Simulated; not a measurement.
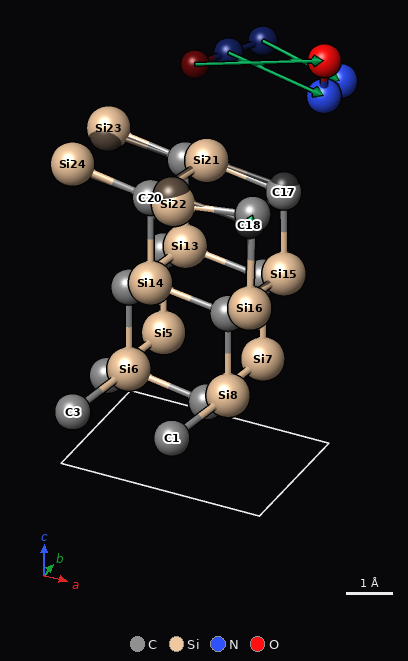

This is a constrained relaxation of a slab of composition Si$_{12}$C$_{12}$N$_{2}$O (cut from the F-43m phase). The starting structure is drawn faded, the final one solid; green arrows show the displacements, at their true length.

The picture is a ball-and-stick view of the cell of the calculation, outlined in the plane, without the vacuum (origin shifted), seen slightly off an axis.

Case: 1 N2O a cell, flat, over a hollow Si-C site. The slab is the (1 1 1) face of SiC with N2O on it. 12 atoms are held fixed.

These are results of an electronic-structure code, DFT PBE+D3(BJ), scalar-relativistic, plane waves, PAW, not measurements.

The input:
```yaml
crystal:
  lattice:
    - [6.1499993378, 0.0, 0.0]
    - [-3.0749996689, 5.3260556598, 0.0]
    - [0.0, 0.0, 23.649135111]
  atoms:
    - { symbol: C, position: [0.5, 0.0, 0.3382787558] }
    - { symbol: C, position: [0.5, 0.5, 0.3382787558] }
    - { symbol: C, position: [0.0, 0.0, 0.3382787558] }
    - { symbol: C, position: [0.0, 0.5, 0.3382787558] }
    - { symbol: Si, position: [0.1666666667, 0.8333333333, 0.3648201779] }
    - { symbol: Si, position: [0.1666666667, 0.3333333333, 0.3648201779] }
    - { symbol: Si, position: [0.6666666667, 0.8333333333, 0.3648201779] }
    - { symbol: Si, position: [0.6666666667, 0.3333333333, 0.3648201779] }
    - { symbol: C, position: [0.6666666667, 0.8333333333, 0.4444444444] }
    - { symbol: C, position: [0.6666666667, 0.3333333333, 0.4444444444] }
    - { symbol: C, position: [0.1666666667, 0.8333333333, 0.4444444444] }
    - { symbol: C, position: [0.1666666667, 0.3333333333, 0.4444444444] }
    - { symbol: Si, position: [0.3333333333, 0.6666666667, 0.4690582544] }
    - { symbol: Si, position: [0.3333333333, 0.1666666667, 0.4690582544] }
    - { symbol: Si, position: [0.8333333333, 0.6666666667, 0.4690582544] }
    - { symbol: Si, position: [0.8333333333, 0.1666666667, 0.4690582544] }
    - { symbol: C, position: [0.8333333333, 0.6666666667, 0.5522486167] }
    - { symbol: C, position: [0.8333333333, 0.1666666667, 0.5522486167] }
    - { symbol: C, position: [0.3333333333, 0.6666666667, 0.5522486167] }
    - { symbol: C, position: [0.3333333333, 0.1666666667, 0.5522486167] }
    - { symbol: Si, position: [0.5, 0.5, 0.5741467581] }
    - { symbol: Si, position: [0.5, 0.0, 0.5741467581] }
    - { symbol: Si, position: [0.0, 0.5, 0.5741467581] }
    - { symbol: Si, position: [0.0, 0.0, 0.5741467581] }
    - { symbol: "N", position: [0.6666666667, 0.8333333333, 0.673938991] }
    - { symbol: "N", position: [0.5745823538, 0.6038942018, 0.673938991] }
    - { symbol: O, position: [0.4841478061, 0.3785436445, 0.673938991] }
basis:
  ecutwfc: 420
kpoints:
  mp_grid: { grid: [3, 3, 1] }
hamiltonian:
  xc: pbe
  dispersion: d3bj
scf:
  occupations: { method: gaussian, width: 0.05 }
output:
  forces: true
  eigenvalues: true
  write_density: true
  write_potential: true
  elf: true
  volumetric_format: npy
relax:
  adjacent_minimum: "off"
  f_tol: 0.04
  max_steps: 100
  constraints: [{ sites: [0, 1, 2, 3, 4, 5, 6, 7, 8, 9, 10, 11] }]
efield:
  axis: 3
  dipole_correction: true
  ramp_width: 0.04
```

Run as
```bash
dft run input.yaml --threads 2 --pin off --max-ram 6144MiB --backend cpu --events-out ev --progress --plain --runs-dir out
```

What did the optimiser do to the structure, and how much energy did it gain?

Over 38 accepted moves (39 points after the start) the energy falls by 3.066 eV per cell of the calculation. The largest force component goes from 6.4 to 0.0055 eV/Å. The line search rejected the trial step at point 35 of the run, counted from 0. The atom that moves furthest is O27 (3.18 Å at 82° to the normal (+c side)). Largest moves by element: O 3.18 Å, N 2.67 Å, C 0.23 Å, Si 0.21 Å. The cell stays as it was. Some distances before and after: Si23–N26 3.807 → 1.937 Å, Si21–O27 2.463 → 4.324 Å, Si24–N25 2.953 → 1.786 Å, Si21–N26 2.428 → 3.408 Å. New bonds form: Si23–N26 (3.81 → 1.94 Å), Si24–N25 (2.95 → 1.79 Å). Bond angles that change, for instance: N25–N26–O27 180.0° → 123.8°, Si16–C18–Si22 106.3° → 90.9°, Si23–C17–Si24 112.5° → 100.6°. The run may lie on a higher electronic state than the lowest, so the end point isn't shown to be the ground-state structure. The run took 22 min on 2 threads of Arm Neoverse V1, with other jobs on the host, peak memory 1.2 GiB.

Limits of the set-up: the periodic images lie only 6.1 Å apart, so the values are limited by the cell's size.
